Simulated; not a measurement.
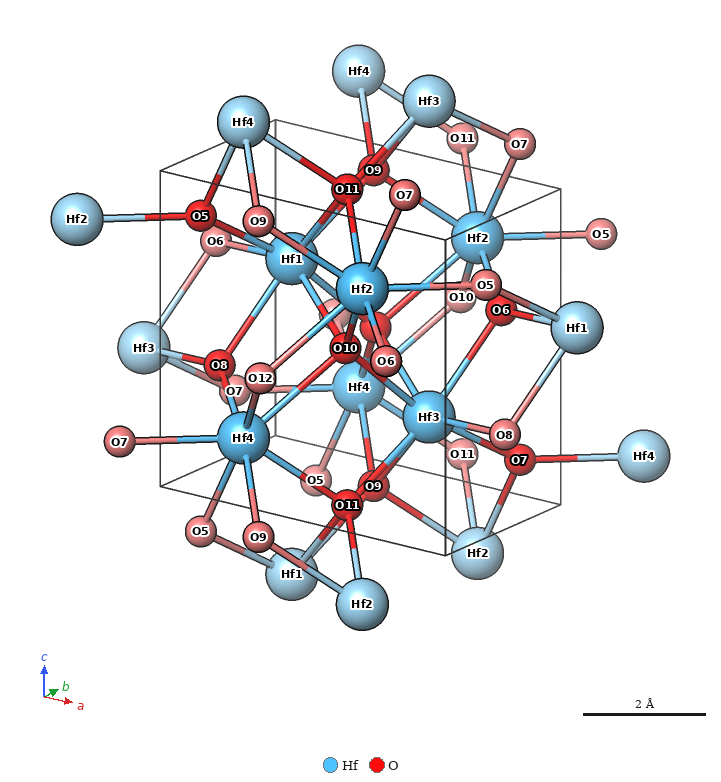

**Figure 1.** The structure as given in the input (ball-and-stick view of the cell of the calculation, seen slightly off an axis; neighbours outside the cell are drawn fainter; atoms are numbered from 1 in the order of the input). Near neighbours in the crystal (not all of them lie inside the picture): Hf has 7 O at 2.03 to 2.25 Å; O has 3 Hf at 2.03 to 2.12 Å; O has 4 Hf at 2.14 to 2.25 Å.

## Two runs on HfO2

System: HfO2 (P2₁/c, 12 atoms in the cell).
Method of run A: Kohn-Sham DFT of a periodic cell, PBE, unnamed-code PAW, no spin polarisation (unnamed code).

The structure derives from an entry of the Crystallography Open Database. Text and figures count atoms from 1; the logs count them from 0 in places.

## Input, run A
```yaml
crystal:
  lattice:
    - [5.118, 0.0, 0.0]
    - [0.0, 5.1857, 0.0]
    - [-0.8586630598, 0.0, 5.2138671406]
  atoms:
    - { symbol: Hf, position: [0.2755, 0.4603, 0.708] }
    - { symbol: Hf, position: [0.7245, 0.9603, 0.792] }
    - { symbol: Hf, position: [0.7245, 0.5397, 0.292] }
    - { symbol: Hf, position: [0.2755, 0.0397, 0.208] }
    - { symbol: O, position: [0.0742, 0.1684, 0.8467] }
    - { symbol: O, position: [0.9258, 0.6684, 0.6533] }
    - { symbol: O, position: [0.9258, 0.8316, 0.1533] }
    - { symbol: O, position: [0.0742, 0.3316, 0.3467] }
    - { symbol: O, position: [0.4487, 0.7419, 0.9801] }
    - { symbol: O, position: [0.5513, 0.2419, 0.5199] }
    - { symbol: O, position: [0.5513, 0.2581, 0.0199] }
    - { symbol: O, position: [0.4487, 0.7581, 0.4801] }
hamiltonian:
  xc: pbe
  pseudopotentials: { kind: paw }
kpoints:
  mp_grid: { grid: [4, 4, 4] }
scf:
  occupations: { method: fermi_dirac, width: 0.05 }
output:
  forces: true
  stress: true
  eigenvalues: true
```

Launched with:
```bash
dft run input.yaml --threads 2 --pin off --max-ram 5120MiB --backend cpu --events-out ev --progress --plain --runs-dir out
```

Hardware: 2 threads of Arm Neoverse V1, 24 GiB of memory available, shared host.

## Output, shortened to warnings, some set-up lines, iterations and results (run A)
```
Basis set: ecut = 420 eV, 2699 PW (Γ), exchange–correlation on 72×72×72 points (8 copies of the dense FFT grid, shifted against one another)
Symmetry: 4 space group operations
k-points: 30 of 64
Initial density: superposition of atomic densities (neutral atoms: chi_scale 0, normalization atom), corrected by the library's trained network
[...]
SCF iter   1: F=—  HF=-67446.629248 eV  |F-HF|=—  |Δ(HF+E_count)|=         —  Δρ=2.97e-3  dr2=5.19e-3  ethr=1.77e-3  ⟨swp⟩=5.3  Hψ=8635  notcnv=0  defer=64
SCF iter   2: F=—  HF=-67446.630500 eV  |F-HF|=—  |Δ(HF+E_count)|=   1.25e-3  Δρ=1.51e-3  dr2=1.08e-3  ethr=3.42e-6  ⟨swp⟩=2.0  Hψ=5069  notcnv=0  defer=90
SCF iter   3: F=—  HF=-67446.631242 eV  |F-HF|=—  |Δ(HF+E_count)|=   7.42e-4  Δρ=5.61e-4  dr2=2.59e-4  ethr=7.12e-7  ⟨swp⟩=2.0  Hψ=4143  notcnv=0  defer=8
SCF iter   4: F=—  HF=-67446.631384 eV  |F-HF|=—  |Δ(HF+E_count)|=   1.41e-4  Δρ=1.08e-4  dr2=1.48e-5  ethr=1.71e-7  ⟨swp⟩=2.0  Hψ=4257  notcnv=0  defer=8
SCF iter   5: F=—  HF=-67446.631373 eV  |F-HF|=—  |Δ(HF+E_count)|=   1.10e-5  Δρ=5.06e-5  dr2=3.56e-6  ethr=9.75e-9  ⟨swp⟩=2.0  Hψ=4302  notcnv=0  defer=8
SCF iter   6: F=—  HF=-67446.631373 eV  |F-HF|=—  |Δ(HF+E_count)|=   5.97e-7  Δρ=2.25e-5  dr2=5.68e-7  ethr=2.34e-9  ⟨swp⟩=2.0  Hψ=4257  notcnv=0  defer=8
SCF iter   7: F=-67446.631374 eV  HF=-67446.631373 eV  |F-HF|=6.88e-8  |Δ(HF+E_count)|=   1.19e-7  Δρ=5.96e-6  dr2=5.39e-8  ethr=6.58e-11  ⟨swp⟩=8.9  Hψ=11351  notcnv=0
SCF 1 converged in 7 iterations: F = -67446.631374 eV  dr2 = 5.39e-8
SCF converged after 7 iterations
Free energy (F): -67446.631374 eV
Harris-Foulkes:  -67446.631373 eV  (|F-HF|=6.88e-8)
Internal energy: -67446.631374 eV  (E = F + TS)
E sigma→0 (E₀):  -67446.631374 eV
Fermi energy:    16.216804 eV
--- Per-component energies (eV) ---
  E_band       = 13.388963
  E_kinetic    = 3092.446218
  E_local      = -24595.722868  (includes V_loc(G=0)·N_el)
  E_nonlocal   = -4587.053541
  E_hartree    = 11256.350182
  E_xc         = -1792.282404
  E_vxc        = -1820.680516  (∫ρ·V_xc dr)
  E_paw        = -28975.026988  (= ΣΔE_a)
  E_vpaw       = 5411.700960  (= ΣTr[D̂ρ^β])
  E_aug_tail   = 0.019878  (compensation charges beyond the density's cutoff)
  E_ewald      = -21845.361851
  E_smearing   = -0.000000  (= −TS)
  E_closure    = -0.000000  (closes the sum)
  Σ components = -67446.631374   (vs F -67446.631374, Δ=0.00e0)
--- Forces (eV/Å), atoms counted from 1 ---
  atom   1  Hf     0.20599757     0.00579344     0.09202898
  atom   2  Hf    -0.20599757     0.00579344    -0.09202898
  atom   3  Hf    -0.20599757    -0.00579344    -0.09202898
  atom   4  Hf     0.20599757    -0.00579344     0.09202898
  atom   5  O     -0.41509573    -0.18316665    -0.16176243
  atom   6  O      0.41509573    -0.18316665     0.16176243
  atom   7  O      0.41509573     0.18316665     0.16176243
  atom   8  O     -0.41509573     0.18316665    -0.16176243
  atom   9  O     -0.15326985     0.03071795    -0.07361624
  atom  10  O      0.15326985     0.03071795     0.07361624
  atom  11  O      0.15326985    -0.03071795     0.07361624
  atom  12  O     -0.15326985    -0.03071795    -0.07361624
  max |Σ_I F_I| component: 6.25e-17 eV/Å
--- Stress (GPa, compression-positive) ---
        5.843437       0.000000       0.468740
        0.000000       5.225417       0.000000
        0.468739       0.000000       6.528235
  P = ⅓ Tr σ = 5.8657 GPa (58.657 kbar)
```

The input of run B differs as follows (lines with − go, lines with + come):
```diff
-  pseudopotentials: { kind: paw }
+  pseudopotentials: { kind: paw, source: jth }
-  mp_grid: { grid: [4, 4, 4] }
+  mp_grid: { grid: [5, 5, 5] }
```

What does this change do to the results?

The total energies belong to different models, so their difference says nothing on which is more stable or more accurate. The pressure goes from 5.87 to 3.33 GPa. The largest force goes from 0.482 to 0.460 eV/Å. The SCF takes 9 iterations against 7. The default cutoff goes from 420 to 1380 eV with the change. The irreducible k-points go from 30 to 39. The plane waves at Γ go from 2699 to 16083. On the same kind of shared host run B took about 4.6 times as long. The two runs start from different initial densities, which also moves the count.

## Output, shortened to warnings, some set-up lines, iterations and results (run B)
```
Warning: [file] the checks of this Hf dataset prove no rule for summing its radial tables, as where they were carried onto another mesh than they were made on, and Gregory's rule is taken, under which a leading mesh point left out moves its sums only by what lay on the interval it spanned. That does not make them correct, and they differ from Quantum ESPRESSO's on this file; a re-export a …
Warning: [file] the checks of this O dataset prove no rule for summing its radial tables, as where they were carried onto another mesh than they were made on, and Gregory's rule is taken, under which a leading mesh point left out moves its sums only by what lay on the interval it spanned. That does not make them correct, and they differ from Quantum ESPRESSO's on this file; a re-export a fraction …
Basis set: ecut = 1380 eV, 16083 PW (Γ), exchange–correlation on 128×128×144 points (8 copies of the dense FFT grid, shifted against one another)
Symmetry: 4 space group operations
k-points: 39 of 125
Initial density: superposition of atomic densities (chi_scale 0.1, normalization cell, long waves kept (reshape's long-wave potential 0.02 eV rms))
[...]
SCF iter   1: F=—  HF=-42452.333443 eV  |F-HF|=—  |Δ(HF+E_count)|=         —  Δρ=5.64e-2  dr2=4.60e0  ethr=3.10e-3  ⟨swp⟩=6.9  Hψ=11434  notcnv=0  defer=4
SCF iter   2: F=—  HF=-42451.658878 eV  |F-HF|=—  |Δ(HF+E_count)|=   6.75e-1  Δρ=3.31e-2  dr2=1.03e0  ethr=3.10e-3  ⟨swp⟩=2.4  Hψ=4016  notcnv=0  defer=237
SCF iter   3: F=—  HF=-42451.635025 eV  |F-HF|=—  |Δ(HF+E_count)|=   2.39e-2  Δρ=1.39e-2  dr2=3.24e-1  ethr=1.07e-3  ⟨swp⟩=3.0  Hψ=3435  notcnv=0  defer=237
SCF iter   4: F=—  HF=-42451.623214 eV  |F-HF|=—  |Δ(HF+E_count)|=   1.18e-2  Δρ=2.57e-3  dr2=8.54e-3  ethr=3.38e-4  ⟨swp⟩=2.2  Hψ=3821  notcnv=0  defer=236
SCF iter   5: F=—  HF=-42451.631776 eV  |F-HF|=—  |Δ(HF+E_count)|=   8.56e-3  Δρ=2.00e-3  dr2=4.43e-3  ethr=8.90e-6  ⟨swp⟩=2.0  Hψ=3570  notcnv=0  defer=119
SCF iter   6: F=—  HF=-42451.631725 eV  |F-HF|=—  |Δ(HF+E_count)|=   5.14e-5  Δρ=4.85e-4  dr2=2.70e-4  ethr=4.62e-6  ⟨swp⟩=2.1  Hψ=3386  notcnv=0  defer=116
SCF iter   7: F=—  HF=-42451.632062 eV  |F-HF|=—  |Δ(HF+E_count)|=   3.38e-4  Δρ=8.85e-5  dr2=1.05e-5  ethr=2.82e-7  ⟨swp⟩=2.1  Hψ=3573  notcnv=0  defer=113
SCF iter   8: F=—  HF=-42451.631990 eV  |F-HF|=—  |Δ(HF+E_count)|=   7.18e-5  Δρ=1.56e-5  dr2=3.29e-7  ethr=1.10e-8  ⟨swp⟩=2.0  Hψ=3972  notcnv=0  defer=113
SCF iter   9: F=-42451.631991 eV  HF=-42451.631991 eV  |F-HF|=8.46e-9  |Δ(HF+E_count)|=   6.09e-7  Δρ=3.08e-6  dr2=1.17e-8  ethr=1.04e-10  ⟨swp⟩=14.5  Hψ=11519  notcnv=0
SCF 1 converged in 9 iterations: F = -42451.631991 eV  dr2 = 1.17e-8
SCF converged after 9 iterations
Free energy (F): -42451.631991 eV
Harris-Foulkes:  -42451.631991 eV  (|F-HF|=8.46e-9)
Internal energy: -42451.631991 eV  (E = F + TS)
E sigma→0 (E₀):  -42451.631991 eV
Fermi energy:    13.106277 eV
--- Per-component energies (eV) ---
  E_band       = -512.146527
  E_kinetic    = 2234.876193
  E_local      = -2240.424963  (includes V_loc(G=0)·N_el)
  E_nonlocal   = -1743.356014
  E_hartree    = 1636.660247
  E_xc         = -1631.996308
  E_vxc        = -1271.317282  (∫ρ·V_xc dr)
  E_paw        = -33635.515686  (= ΣΔE_a)
  E_vpaw       = -765.247726  (= ΣTr[D̂ρ^β])
  E_aug_tail   = 0.000096  (compensation charges beyond the density's cutoff)
  E_ewald      = -7071.875556
  E_smearing   = -0.000000  (= −TS)
  E_closure    = 0.000000  (closes the sum)
  Σ components = -42451.631991   (vs F -42451.631991, Δ=0.00e0)
--- Forces (eV/Å), atoms counted from 1 ---
  atom   1  Hf     0.17864868    -0.00817459     0.03173464
  atom   2  Hf    -0.17864868    -0.00817459    -0.03173464
  atom   3  Hf    -0.17864868     0.00817459    -0.03173464
  atom   4  Hf     0.17864868     0.00817459     0.03173464
  atom   5  O     -0.40382270    -0.18513477    -0.11857909
  atom   6  O      0.40382270    -0.18513477     0.11857909
  atom   7  O      0.40382270     0.18513477     0.11857909
  atom   8  O     -0.40382270     0.18513477    -0.11857909
  atom   9  O     -0.11714489     0.03421807    -0.06974859
  atom  10  O      0.11714489     0.03421807     0.06974859
  atom  11  O      0.11714489    -0.03421807     0.06974859
  atom  12  O     -0.11714489    -0.03421807    -0.06974859
  max |Σ_I F_I| component: 5.55e-17 eV/Å
--- Stress (GPa, compression-positive) ---
        3.390495       0.000000       0.285860
        0.000000       2.684101       0.000000
        0.285860       0.000000       3.920583
  P = ⅓ Tr σ = 3.3317 GPa (33.317 kbar)
```

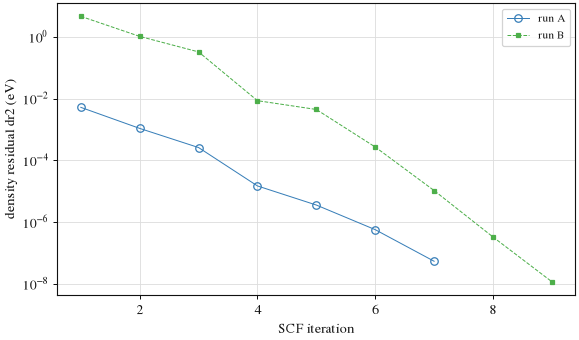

**Figure 2.** Convergence of the two runs: density residual dr2 against the SCF iteration. Run A takes 7 iterations in all, and run B takes 9.

## The two runs side by side

```csv
quantity,run A,run B
outcome,converged,converged
free energy per atom (eV),−5620.5526,−3537.6360
gap on the mesh (eV),4.15,4.18
pressure (GPa),5.87,3.33
largest force (eV/Å),0.482,0.460
SCF iterations,7,9
irreducible k-points,30,39
plane waves at Γ,2699,16083
wall time (shared host),12 s,55 s
```

For both runs: Spin–orbit coupling is left out, which matters for Hf. For run A: The cell is under a pressure of 5.9 GPa at this level, so it is not at its volume of zero pressure.
